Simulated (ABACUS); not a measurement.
## Electronic-structure run, with input and output: PbF2 (part 1 of 2)

- system: PbF2 (3 atoms in the cell)
- method: Kohn-Sham DFT of a periodic cell, r2SCAN, SG15 ONCV 1.2 PBE, no spin polarisation (ABACUS 3.10.1)

The structure derives from an entry of the Crystallography Open Database.

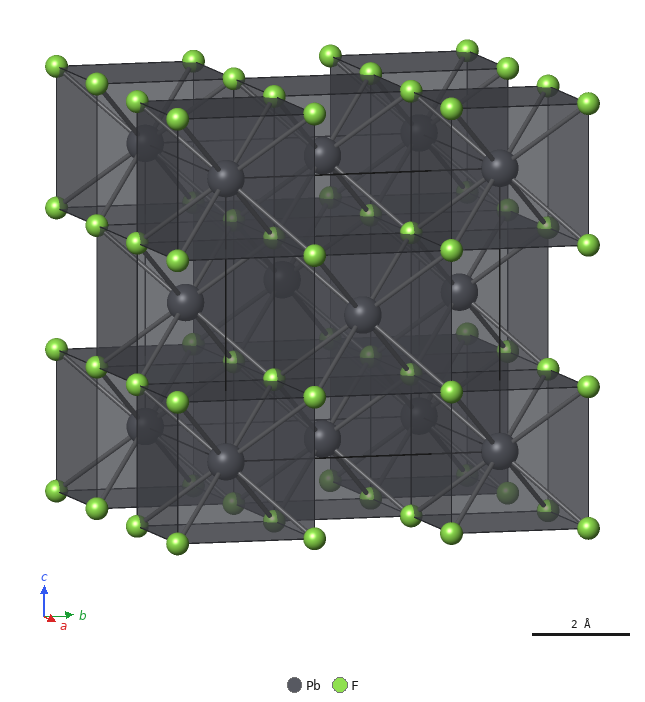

The input geometry (polyhedral view of the cell 4 times as large as that of the calculation, set on its symmetry axes, seen slightly off an axis; polyhedra are completed across the faces of the cell). An atom can appear more than once, as a periodic image.

### The input
```
INPUT_PARAMETERS
suffix              PbF2
calculation         scf
basis_type          pw
pseudo_dir          ./
latname             fcc
symmetry            1
dft_functional      MGGA_X_R2SCAN+MGGA_C_R2SCAN
ecutwfc             97
pseudo_rcut         7
nspin               1
nbands              24
ks_solver           dav
smearing_method     fd
smearing_sigma      0.00367493
scf_thr             1e-08
scf_nmax            100
mixing_type         broyden
mixing_beta         0.7
cal_force           1
cal_stress          1
mixing_tau          1
out_chg             1
kpar                4
```

### File STRU
```
ATOMIC_SPECIES
Pb 207.2000 Pb_ONCV_PBE-1.2.upf
F 18.9984 F_ONCV_PBE-1.2.upf

LATTICE_CONSTANT
11.2010114530

ATOMIC_POSITIONS
Direct

Pb
0.0
1
0.0000000000 0.0000000000 0.0000000000 1 1 1

F
0.0
2
0.2500000000 0.2500000000 0.2500000000 1 1 1
0.7500000000 0.7500000000 0.7500000000 1 1 1
```

### File KPT
```
K_POINTS
0
Gamma
5 5 5 0 0 0
```

Run as:
```bash
OMP_NUM_THREADS=1 mpirun -np 4 abacus > log
```

### Log
```
ABACUS v3.10.1

               Atomic-orbital Based Ab-initio Computation at UStc

 ------------------------------------------------------------------------------------

 READING GENERAL INFORMATION
                           global_out_dir = OUT.PbF2/
                           global_in_card = INPUT
                               pseudo_dir = ./
                              orbital_dir =
                                    DSIZE = 4
                                    GSIZE = 1

 READING UNITCELL INFORMATION
                                    ntype = 2
                  lattice constant (Bohr) = 11.201
              lattice constant (Angstrom) = 5.92732

 READING ATOM TYPE 1
                               atom label = Pb
                      L=0, number of zeta = 1
                      L=1, number of zeta = 1
                      L=2, number of zeta = 1
             number of atom for this type = 1

 READING ATOM TYPE 2
                               atom label = F
                      L=0, number of zeta = 1
                      L=1, number of zeta = 1
                      L=2, number of zeta = 1
             number of atom for this type = 2

                        TOTAL ATOM NUMBER = 3
DIRECT COORDINATES
    atom                   x                   y                   z     mag                  vx                  vy                  vz
taud_Pb1            0.0000000000        0.0000000000        0.0000000000  0.0000        0.0000000000        0.0000000000        0.0000000000
taud_F1            0.2500000000        0.2500000000        0.2500000000  0.0000        0.0000000000        0.0000000000        0.0000000000
taud_F2            0.7500000000        0.7500000000        0.7500000000  0.0000        0.0000000000        0.0000000000        0.0000000000

                          Volume (Bohr^3) = 351.327
                             Volume (A^3) = 52.0613

 Lattice vectors: (Cartesian coordinate: in unit of a_0)
                 -0.5                  +0                +0.5
                   +0                +0.5                +0.5
                 -0.5                +0.5                  +0
 Reciprocal vectors: (Cartesian coordinate: in unit of 2 pi/a_0)
                   -1                  -1                  +1
                   +1                  +1                  +1
                   -1                  +1                  -1
 The esolver type has been set to : ksdft_pw

                PAO radial cut off (Bohr) = 7

 Read in pseudopotential file is Pb_ONCV_PBE-1.2.upf
                     pseudopotential type = NC
          exchange-correlation functional = PBE
                 nonlocal core correction = 0
                        valence electrons = 14
                                     lmax = 3
                           number of zeta = 0
                     number of projectors = 8
                           L of projector = 0
                           L of projector = 0
                           L of projector = 1
                           L of projector = 1
                           L of projector = 2
                           L of projector = 2
                           L of projector = 3
                           L of projector = 3
 XC functional updated to : MGGA_X_R2SCAN+MGGA_C_R2SCAN
          exchange-correlation functional = MGGA_X_R2SCAN+MGGA_C_R2SCAN
                PAO radial cut off (Bohr) = 7

 Read in pseudopotential file is F_ONCV_PBE-1.2.upf
                     pseudopotential type = NC
          exchange-correlation functional = PBE
                 nonlocal core correction = 0
                        valence electrons = 7
                                     lmax = 1
                           number of zeta = 0
                     number of projectors = 4
                           L of projector = 0
                           L of projector = 0
                           L of projector = 1
                           L of projector = 1
 XC functional updated to : MGGA_X_R2SCAN+MGGA_C_R2SCAN
          exchange-correlation functional = MGGA_X_R2SCAN+MGGA_C_R2SCAN
     initial pseudo atomic orbital number = 0

 SETUP THE ELECTRONS NUMBER
            electron number of element Pb = 14
      total electron number of element Pb = 14
             electron number of element F = 7
       total electron number of element F = 14
            AUTOSET number of electrons:  = 28
                           occupied bands = 14
                                   NBANDS = 24
                                   NLOCAL = 27

%%%%%%%%%%%%%%%%%%%%%%%%%%%%%%%%%%%%%%%%%%%%%%%%%%%%%%%%%%%%%%%%%%%%%%%%%%%%%%%%%%%%%%%%%%%%%%%%%%%%%%%%%%
 Warning: the number of valence electrons in pseudopotential > 4 for Pb: [Xe] 4f14 5d10 6s2 6p2
 Pseudopotentials with additional electrons can yield (more) accurate outcomes, but may be less efficient.
 If you're confident that your chosen pseudopotential is appropriate, you can safely ignore this warning.
%%%%%%%%%%%%%%%%%%%%%%%%%%%%%%%%%%%%%%%%%%%%%%%%%%%%%%%%%%%%%%%%%%%%%%%%%%%%%%%%%%%%%%%%%%%%%%%%%%%%%%%%%%

 SETUP THE PLANE WAVE BASIS
 energy cutoff for charge/potential (unit:Ry) = 388
            fft grid for charge/potential = [ 50, 50, 50 ]
                        fft grid division = [ 1, 1, 1 ]
        big fft grid for charge/potential = [ 50, 50, 50 ]
                                     nbxx = 125000
                                     nrxx = 125000

 SETUP PLANE WAVES FOR CHARGE/POTENTIAL
                    number of plane waves = 45239
                         number of sticks = 1663

 PARALLEL PW FOR CHARGE/POTENTIAL
     PROC   COLUMNS(POT)             PW
        1           1663          45239
 --------------- sum -------------------
        1           1663          45239
                            number of |g| = 414
                                  max |g| = 1232
                                  min |g| = 0

----------- Double Check Mixing Parameters Begin ------------
mixing_type: broyden
mixing_beta: 0.7
mixing_gg0: 1
mixing_gg0_min: 0.1
mixing_ndim: 8
----------- Double Check Mixing Parameters End ------------

 LATTICE VECTORS: (CARTESIAN COORDINATE: IN UNIT OF A0)
                 -0.5                  +0                +0.5
                   +0                +0.5                +0.5
                 -0.5                +0.5                  +0
                       right hand lattice = 1
                                   NORM_A = 0.707107
                                   NORM_B = 0.707107
                                   NORM_C = 0.707107
                           ALPHA (DEGREE) = 60
                           BETA  (DEGREE) = 60
                           GAMMA (DEGREE) = 60

 The lattice vectors have been changed (STRU_SIMPLE.cif)

(for optimal symmetric configuration:)
                             BRAVAIS TYPE = 3
                     BRAVAIS LATTICE NAME = 03. Cubic F (face-centered)
                                    ibrav = 3
                                    IBRAV = 3
                                  BRAVAIS = FACE CENTERED CUBIC
                       LATTICE CONSTANT A = 1
Original cell was already a primitive cell.
                        ROTATION MATRICES = 48
              PURE POINT GROUP OPERATIONS = 48
                   SPACE GROUP OPERATIONS = 48
                              POINT GROUP = O_h
               POINT GROUP IN SPACE GROUP = O_h

 SETUP K-POINTS
                                    nspin = 1
                   Input type of k points = Monkhorst-Pack(Gamma)
                                   nkstot = 125
                       right hand lattice = 1
(for reciprocal lattice: )
                             BRAVAIS TYPE = 2
                     BRAVAIS LATTICE NAME = 02. Cubic I (body-centered)
                                    ibrav = 2
                       right hand lattice = 1
(for k-lattice: )
                             BRAVAIS TYPE = 2
                     BRAVAIS LATTICE NAME = 02. Cubic I (body-centered)
                                    ibrav = 2
                       right hand lattice = 1
                        ROTATION MATRICES = 48
                               nkstot_ibz = 10
K-POINTS REDUCTION ACCORDING TO SYMMETRY
     IBZ    DIRECT_X    DIRECT_Y    DIRECT_Z  WEIGHT  ibz2bz
       1  0.00000000  0.00000000  0.00000000  0.0080       0
       2  0.20000000  0.20000000  0.20000000  0.0640       1
       3  0.40000000  0.40000000  0.40000000  0.0640       2
       4  0.20000000  0.20000000  0.00000000  0.0480       6
       5  0.40000000  0.40000000  0.20000000  0.1920       7
       6 -0.40000000  0.40000000  0.40000000  0.1920       8
       7  0.40000000  0.20000000  0.20000000  0.0960       9
       8  0.40000000  0.40000000  0.00000000  0.0480      12
       9 -0.20000000  0.40000000  0.40000000  0.0960      13
      10 -0.40000000  0.40000000  0.20000000  0.1920      38

                               nkstot now = 10
[... K-POINTS DIRECT COORDINATES: 10 rows ...]

           k-point number in this process = 3
       minimum distributed K point number = 2
[... stars of the k points ...]

[... K-POINTS CARTESIAN COORDINATES: 3 rows ...]

[... K-POINTS DIRECT COORDINATES: 3 rows ...]

 SETUP PLANE WAVES FOR WAVE FUNCTIONS
     energy cutoff for wavefunc (unit:Ry) = 97
              fft grid for wave functions = [ 50, 50, 50 ]
                    number of plane waves = 6375
                         number of sticks = 451

 PARALLEL PW FOR WAVE FUNCTIONS
     PROC   COLUMNS(POT)             PW
        1            451           6375
 --------------- sum -------------------
        1            451           6375

 SETUP NONLOCAL PSEUDOPOTENTIALS IN PLANE WAVE BASIS
 Pb non-local projectors:
 projector 1 L=0
 projector 2 L=0
 projector 3 L=1
 projector 4 L=1
 projector 5 L=2
 projector 6 L=2
 projector 7 L=3
 projector 8 L=3
 F non-local projectors:
 projector 1 L=0
 projector 2 L=0
 projector 3 L=1
 projector 4 L=1
      TOTAL NUMBER OF NONLOCAL PROJECTORS = 48

 Init Non-Local PseudoPotential table :
 Init Non-Local-Pseudopotential done.

                                     npwx = 5769

 -------------------------------------------
 SELF-CONSISTENT
 -------------------------------------------
                                 init_chg = atomic

 PW ALGORITHM --------------- ION=   1  ELEC=   1--------------------------------

 Density error is 0.44657140143
                          Error Threshold = 0.01
----------------------------------------------------------
     Energy           Rydberg                 eV
----------------------------------------------------------
 E_KohnSham     -207.8545405150      -2828.0061061753
 E_Harris       -202.8977486326      -2760.5654927750
 E_Fermi        0.5128996386         6.9783575868
----------------------------------------------------------

 PW ALGORITHM --------------- ION=   1  ELEC=   2--------------------------------

 Density error is 0.154838473464
                          Error Threshold = 0.00159489786225
----------------------------------------------------------
     Energy           Rydberg                 eV
```
